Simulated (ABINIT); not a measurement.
# Ti (Fm-3m) in ABINIT: reference runs, part 2 of 2

ABINIT 10.8.3 (patched build).

## 3. Single point, PBEsol (cell strained at random at fixed volume)

File run.abi:

```
pp_dirpath "./"
pseudos "Ti.upf"

acell 3*1.0 Angstrom
rprim
     0.0217680000     1.9986910000     2.0313150000
     2.0064570000     0.0029940000     2.0500890000
     2.0395050000     2.0505140000    -0.0300550000
ntypat 1
znucl 22
natom 1
typat 1
xred
    -0.0156700000     0.0038100000     0.0066290000
chkprim 0
chksymtnons 0
tolsym 1.0e-6

ecut 42.0

kptopt 1
ngkpt 11 11 11
nshiftk 1
shiftk 0.0 0.0 0.0

ixc -116133

nband 10
occopt 3
tsmear 0.05 eV

nstep 100
tolvrs 1.0e-10

iomode 3
prtwf 0
prteig 0
prtebands 0
enunit 2
prtden 1
prtvha 1
prtvclmb 1
prtpot 1
prtelf 1
```

Potentials or basis: PseudoDojo NC SR PBEsol v0.4.1 standard.

Launch:

```bash
> abinit run.abi > log 2>&1
```

run.abo:

```text
.Version 10.8.3 of ABINIT
 Symmetries : space group P-1 (#  2); Bravais aP (primitive triclinic)
================================================================================
 Values of the parameters that define the memory need of the present run
     intxc =       0    ionmov =       0      iscf =       7    lmnmax =       6
     lnmax =       6     mgfft =      32  mpssoang =       3    mqgrid =    3001
     natom =       1  nloc_mem =       1    nspden =       1   nspinor =       1
    nsppol =       1      nsym =       2    n1xccc =    2501    ntypat =       1
    occopt =       3   xclevel =       2
       mpw =        1485          nfft =       32768          nkpt =         666
================================================================================
================================================================================

--------------------------------------------------------------------------------
------------- Echo of variables that govern the present computation ------------
--------------------------------------------------------------------------------
 -outvars: echo values of preprocessed input variables --------
            acell      1.8897261259E+00  1.8897261259E+00  1.8897261259E+00 Bohr
              amu      4.78800000E+01
          chkprim           0
      chksymtnons           0
             ecut      4.20000000E+01 Hartree
           enunit           2
                       outvar_i_n : Printing only first  50 k-points.
              ixc     -116133
                       outvar_i_n : Printing only first  50 k-points.
         kptrlatt       11    0    0      0   11    0      0    0   11
          kptrlen      5.85077055E+01
            natom           1
            nband          10
            ngfft          32      32      32
             nkpt         666
            nstep         100
             nsym           2
           ntypat           1
                       prtocc : prtvol=0, do not print more k-points.
           occopt           3
        prtebands           0
           prteig           0
           prtelf           1
           prtpot           1
         prtvclmb           1
           prtvha           1
            prtwf           0
            rprim      2.1768000000E-02  1.9986910000E+00  2.0313150000E+00
                       2.0064570000E+00  2.9940000000E-03  2.0500890000E+00
                       2.0395050000E+00  2.0505140000E+00 -3.0055000000E-02
          spgroup           2
           tolsym      1.00000000E-06
           tolvrs      1.00000000E-10
           tsmear      1.83746611E-03 Hartree
            typat      1
                       outvars : Printing only first  50 k-points.
           xangst      2.0823375255E-02 -1.7715223524E-02 -2.4219101555E-02
            xcart      3.9350476249E-02 -3.3476920720E-02 -4.5767468954E-02
             xred     -1.5670000000E-02  3.8100000000E-03  6.6290000000E-03
            znucl       22.00000

================================================================================

 chkinp: Checking input parameters for consistency.

================================================================================
== DATASET  1 ==================================================================

--- !DatasetInfo
iteration_state: {dtset: 1, }
dimensions: {natom: 1, nkpt: 666, mband: 10, nsppol: 1, nspinor: 1, nspden: 1, mpw: 1485, }
cutoff_energies: {ecut:  42.0, pawecutdg:  -1.0, }
electrons: {nelect:   1.20000000E+01, charge:   0.00000000E+00, occopt:   3.00000000E+00, tsmear:   1.83746611E-03, }
meta: {optdriver: 0, ionmov: 0, optcell: 0, iscf: 7, paral_kgb: 0, }
...

 Real(R)+Recip(G) space primitive vectors, cartesian coordinates (Bohr,Bohr^-1):
 R(1)=  0.0411356  3.7769786  3.8386290  G(1)= -0.1329621  0.1341527  0.1299363
 R(2)=  3.7916542  0.0056578  3.8741067  G(2)=  0.1336416 -0.1310550  0.1275181
 R(3)=  3.8541059  3.8749099 -0.0567957  G(3)=  0.1294066  0.1274996 -0.1268386
 Unit cell volume ucvol=  1.1290538E+02 bohr^3
 Angles (23,13,12)=  6.08861319E+01  6.03165874E+01  5.89702824E+01 degrees

 getcut: wavevector=  0.0000  0.0000  0.0000  ngfft=  32  32  32
[... 48 lines left out ...]
  sigma(3 3)=  4.16673703E-05  sigma(2 1)=  6.10698961E-05

--- !ResultsGS
iteration_state: {dtset: 1, }
comment   : Summary of ground state results
lattice_vectors:
- [  0.0411356,   3.7769786,   3.8386290, ]
- [  3.7916542,   0.0056578,   3.8741067, ]
- [  3.8541059,   3.8749099,  -0.0567957, ]
lattice_lengths: [   5.38538,    5.42083,    5.46555, ]
lattice_angles: [ 60.886,  60.317,  58.970, ] # degrees, (23, 13, 12)
lattice_volume:   1.1290538E+02
convergence: {deltae: -1.990E-13, res2:  3.510E-12, residm:  1.538E-03, diffor: null, }
etotal    :  -5.92989010E+01
entropy   :   0.00000000E+00
fermie    :   3.74931881E-01
cartesian_stress_tensor: # hartree/bohr^3
- [ -6.61503210E-06,   6.10698961E-05,  -5.94384202E-06, ]
- [  6.10698961E-05,   1.74057845E-06,  -5.03232996E-05, ]
- [ -5.94384202E-06,  -5.03232996E-05,   4.16673703E-05, ]
pressure_GPa:  -3.6083E-01
xred      :
- [ -1.5670E-02,   3.8100E-03,   6.6290E-03, Ti]
cartesian_forces: # hartree/bohr
- [ -0.00000000E+00,  -0.00000000E+00,  -0.00000000E+00, ]
force_length_stats: {min:   0.00000000E+00, max:   0.00000000E+00, mean:   0.00000000E+00, }
...

 Integrated electronic density in atomic spheres:
 ------------------------------------------------
 Atom  Sphere_radius  Integrated_density
    1        2.00000          9.53923045
================================================================================

 ----iterations are completed or convergence reached----

 Mean square residual over all n,k,spin=   62.954E-08; max=  15.382E-04
 reduced coordinates (array xred) for    1 atoms
      -0.015670000000      0.003810000000      0.006629000000
 rms dE/dt=  0.0000E+00; max dE/dt=  0.0000E+00; dE/dt below (all hartree)
    1       0.000000000000      0.000000000000      0.000000000000

 cartesian coordinates (angstrom) at end:
    1      0.02082337525500    -0.01771522352400    -0.02421910155500

 cartesian forces (hartree/bohr) at end:
    1     -0.00000000000000    -0.00000000000000    -0.00000000000000
 frms,max,avg= 0.0000000E+00 0.0000000E+00   0.000E+00  0.000E+00  0.000E+00 h/b

 cartesian forces (eV/Angstrom) at end:
    1     -0.00000000000000    -0.00000000000000    -0.00000000000000
 frms,max,avg= 0.0000000E+00 0.0000000E+00   0.000E+00  0.000E+00  0.000E+00 e/A
 length scales=  1.889726125908  1.889726125908  1.889726125908 bohr
              =  1.000000000000  1.000000000000  1.000000000000 angstroms
 Fermi (or HOMO) energy (hartree) =   0.37493   Average Vxc (hartree)=  -0.43789
 Eigenvalues (hartree) for nkpt= 666  k points:
 kpt#   1, nband= 10, wtk=  0.00075, kpt=  0.0000  0.0000  0.0000 (reduced coord)
  -1.69671   -0.81291   -0.81195   -0.81119    0.14858    0.40056    0.40843    0.41646
   0.46851    0.47547
      occupation numbers for kpt#   1
   2.00000    2.00000    2.00000    2.00000    2.00000    0.00000    0.00000    0.00000
   0.00000    0.00000
 prteigrs : prtvol=0 or 1, do not print more k-points.

 Fermi (or HOMO) energy (eV) =  10.20242   Average Vxc (eV)= -11.91567
 Eigenvalues (   eV  ) for nkpt= 666  k points:
 kpt#   1, nband= 10, wtk=  0.00075, kpt=  0.0000  0.0000  0.0000 (reduced coord)
 -46.16994  -22.12042  -22.09425  -22.07364    4.04301   10.89970   11.11383   11.33233
  12.74887   12.93819
 prteigrs : prtvol=0 or 1, do not print more k-points.

--- !EnergyTerms
iteration_state     : {dtset: 1, }
comment             : Components of total free energy in Hartree
kinetic             :  2.35051224368492E+01
hartree             :  1.18359705454111E+01
xc                  : -8.64960803266762E+00
Ewald energy        : -4.30199104526195E+01
psp_core            :  1.56972517390137E+00
local_psp           : -4.49919664265755E+01
non_local_psp       :  4.52206160679788E-01
internal            : -5.92984605950212E+01
'-kT*entropy'       : -4.40388534581704E-04
total_energy        : -5.92989009835558E+01
total_energy_eV     : -1.61360529862572E+03
band_energy         : -7.06417307872336E+00
...

 Cartesian components of stress tensor (hartree/bohr^3)
  sigma(1 1)= -6.61503210E-06  sigma(3 2)= -5.03232996E-05
  sigma(2 2)=  1.74057845E-06  sigma(3 1)= -5.94384202E-06
  sigma(3 3)=  4.16673703E-05  sigma(2 1)=  6.10698961E-05

-Cartesian components of stress tensor (GPa)         [Pressure= -3.6083E-01 GPa]
- sigma(1 1)= -1.94620964E-01  sigma(3 2)= -1.48056259E+00
- sigma(2 2)=  5.12095860E-02  sigma(3 1)= -1.74873870E-01
- sigma(3 3)=  1.22589636E+00  sigma(2 1)=  1.79673838E+00

== END DATASET(S) ==============================================================
================================================================================

 -outvars: echo values of variables after computation  --------
            acell      1.8897261259E+00  1.8897261259E+00  1.8897261259E+00 Bohr
           etotal     -5.9298900984E+01
            fcart     -0.0000000000E+00 -0.0000000000E+00 -0.0000000000E+00
            rprim      2.1768000000E-02  1.9986910000E+00  2.0313150000E+00
                       2.0064570000E+00  2.9940000000E-03  2.0500890000E+00
                       2.0395050000E+00  2.0505140000E+00 -3.0055000000E-02
           strten     -6.6150321032E-06  1.7405784486E-06  4.1667370267E-05
                      -5.0323299625E-05 -5.9438420156E-06  6.1069896137E-05
           xangst      2.0823375255E-02 -1.7715223524E-02 -2.4219101555E-02
             xred     -1.5670000000E-02  3.8100000000E-03  6.6290000000E-03
 Calculation completed.
```

Wall time 3.1 min (1 thread of Arm Neoverse V2, shared host); peak memory 0.21 GiB.

What came out:

* Free energy: -1613.6053 eV
* Pressure: -0.4 GPa
* Band gap on the k mesh: none (metal or under the smearing width)
* Valence electrons inside the program's atomic spheres: Ti 9.54 (radii [1.0584] Å)

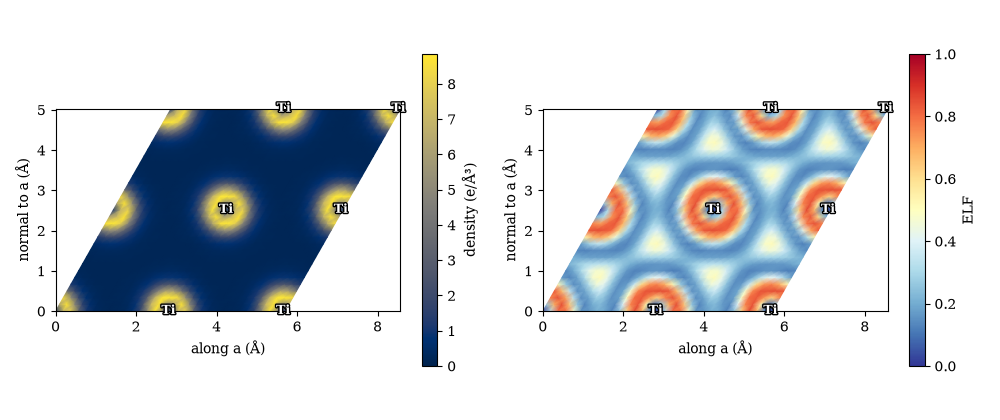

Density (left) and ELF (right) in the ac plane at y = 0.004 (fractional), which holds Ti. Only atoms in the plane are labelled. Both are smooth pseudo-fields of the valence electrons: close to the nuclei they are not physical.

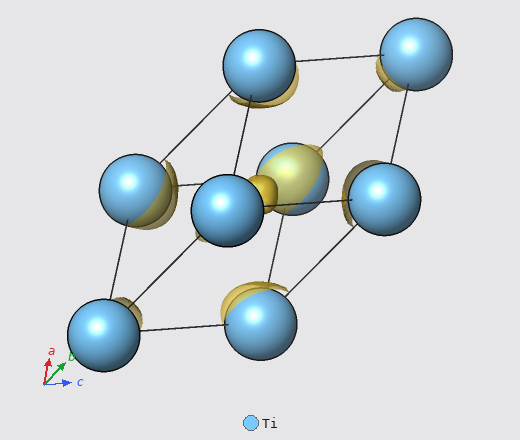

Surface of ELF = 0.68, just under the lower of the main maxima, in one cell; it is cut at the cell's faces.

ELF peaks at 0.74 between the atoms, 1.9 Å from Ti.
